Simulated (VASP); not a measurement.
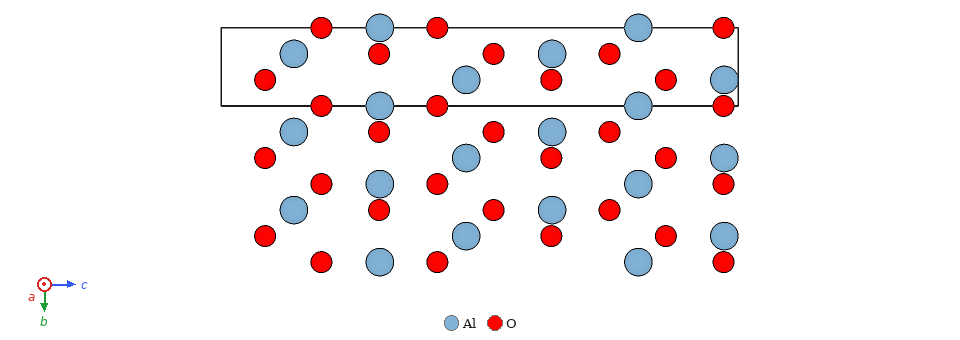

The picture looks along a close-packed row of the hexagonal mesh; c points to the right. Every atom sits on one of the three columns of the mesh; call them A, B, C in the order in which they first turn up. The sequence starts with the first layer at or above the cell's origin.

System Al₂O₃ (space group R3m, No. 160); source of the atomic positions: the geometry relaxed with VASP Kohn-Sham DFT of a periodic cell, LDA, VASP PAW LDA potentials, recommended in VASP.

**Read off the stacking sequence over one period.**

O(A) – Al(B) – O(C) – O(B)+Al(C) – O(C) – Al(A) – O(B) – O(A)+Al(B) – O(B) – Al(C) – O(A) – Al(A)+O(C) (twelve layers in 17.15 Å).

Heights of the layers:

```tsv
layer	atoms (column)	height (Å)	to next (Å)
1	O(A)	1.45	0.96
2	Al(B)	2.41	0.91
3	O(C)	3.32	1.91
4	O(B)+Al(C)	5.23	1.93
5	O(C)	7.17	0.96
6	Al(A)	8.12	0.91
7	O(B)	9.04	1.91
8	O(A)+Al(B)	10.95	1.93
9	O(B)	12.88	0.96
10	Al(C)	13.84	0.91
11	O(A)	14.75	1.91
12	Al(A)+O(C)	16.67	1.93
```

Run time: the LDA cell relaxation behind this (5 atoms in its input) took 3.5 min of wall time on 2 MPI ranks of Intel Xeon Platinum 8175M (Skylake/Cascade Lake). Command: `mpirun -np 2 vasp_std > vasp.out`. The host was shared with other jobs.
